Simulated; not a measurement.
The coordinates of a crystal:

```
CELL_PARAMETERS angstrom
4.76149 0.00000 0.00000
0.00000 4.76149 0.00000
0.00000 0.00000 2.89320
ATOMIC_POSITIONS crystal
V 0.00000 0.00000 0.00000
V 0.50000 0.50000 0.50000
O 0.30688 0.30688 0.00000
O 0.19312 0.80688 0.50000
O 0.69312 0.69312 0.00000
O 0.80688 0.19312 0.50000
```

What crystal do these data define?

Answer. This is VO₂. The structure has P4_2/mnm (No. 136) symmetry and a primitive tetragonal lattice. In terms of structure types, this is rutile. Atoms per cell: 6 (2 V, 4 O). The V atoms are each bonded to six O in a distorted octahedral arrangement at 1.95 to 2.07 Å. Each O atom is coordinated by three V at 1.95 to 2.07 Å. Some metal-metal contacts may not be counted. The bonds build a three-dimensional framework.

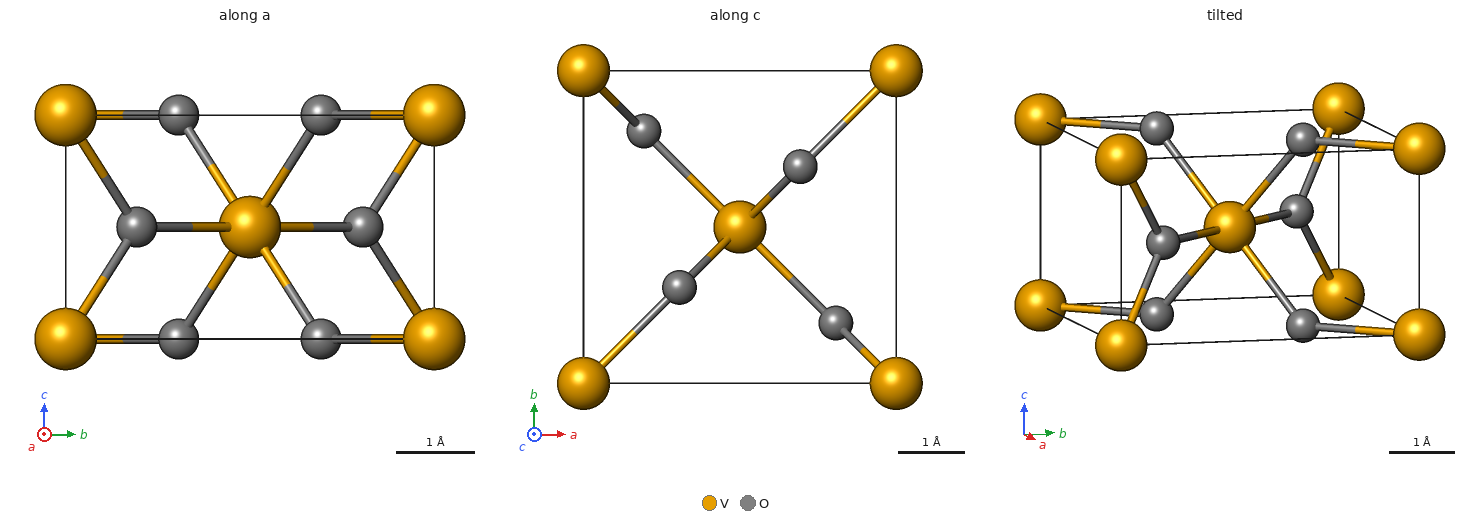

The crystal in a ball-and-stick representation, seen along the a axis, along the c axis and slightly off an axis. The lines enclose the conventional unit cell; boundary atoms appear with their images.

Provenance: a structure based on an entry of the Crystallography Open Database. It was relaxed at fixed volume with DFT PBE, scalar-relativistic, plane waves, PAW.

At this level of theory the cell isn't at rest (stretched, at -16 GPa), so its distances can differ from those at equilibrium, the more so the softer the solid.

Cost: the PBE fixed-volume relaxation behind this (6 atoms in its input) took 3.7 min (wall time) on one thread of Intel Xeon Platinum 8488C (Sapphire Rapids). Launch command: `dft run input.yaml --threads 1 --pin off --max-ram 2560MiB --backend cpu --events-out ev --progress --plain --runs-dir out`. The host was shared with other jobs. The program was a development build.
